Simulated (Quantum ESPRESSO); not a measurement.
System: ScS (space group Fm-3m).

Computed with Quantum ESPRESSO 7.5: plane-wave DFT, no spin polarisation; energies at scaled volumes of the given cell, shape and fractions fixed, counted from the fit's minimum, third-order Birch-Murnaghan fit. All runs: no spin polarisation.

k mesh 9×9×9; occupations Fermi–Dirac; smearing width 0.05 eV; wave cutoff 1061 eV; density cutoff 4245 eV.

Settings that differ: LDA: potentials PseudoDojo-0.4.1-SR-LDA-standard; PBE + D3(BJ): potentials PseudoDojo-0.4.1-SR-PBE-standard.

What does the calculation give for the pressure against volume, with one curve for each functional? The cases: LDA; PBE + D3(BJ).

The fitted equilibrium volumes, smallest first, are LDA 16.554, PBE + D3(BJ) 17.127 Å³/atom. The fitted bulk moduli, smallest first, are PBE + D3(BJ) 108.3, LDA 118.6 GPa. For LDA, the pressure falls from 2.66 GPa at volume 16.20 Å³/atom to −9.49 GPa at 18.27 Å³/atom, and changes sign near 16.55 Å³/atom. For PBE + D3(BJ), the pressure falls from 6.76 GPa at volume 16.20 Å³/atom to −6.11 GPa at 18.27 Å³/atom, and changes sign near 17.13 Å³/atom.

LDA:
| volume (Å³/atom) | pressure (GPa) |
| --- | --- |
| 16.20 | 2.66 |
| 16.54 | 0.04 |
| 16.89 | −2.31 |
| 17.23 | −4.41 |
| 17.58 | −6.29 |
| 17.92 | −7.98 |
| 18.27 | −9.49 |

PBE + D3(BJ):
| volume (Å³/atom) | pressure (GPa) |
| --- | --- |
| 16.20 | 6.76 |
| 16.54 | 4.01 |
| 16.89 | 1.53 |
| 17.23 | −0.69 |
| 17.58 | −2.70 |
| 17.92 | −4.49 |
| 18.27 | −6.11 |

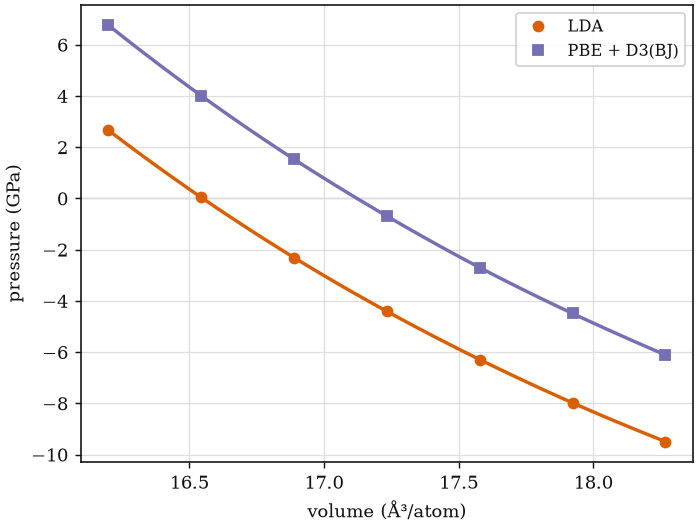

Wall times with 2 atoms in the input: PBE+D3(BJ) single point (7 runs), 21 to 25 s each; LDA single point (7 runs), 18 to 23 s each; LDA equation of state, 2.4 min; PBE+D3(BJ) equation of state, 2.6 min. They ran on one thread of Arm Neoverse V1. Launch command: `OMP_NUM_THREADS=1 pw.x -in pw.in > pw.out`. This isn't a like-for-like benchmark. The hosts were shared with other jobs.
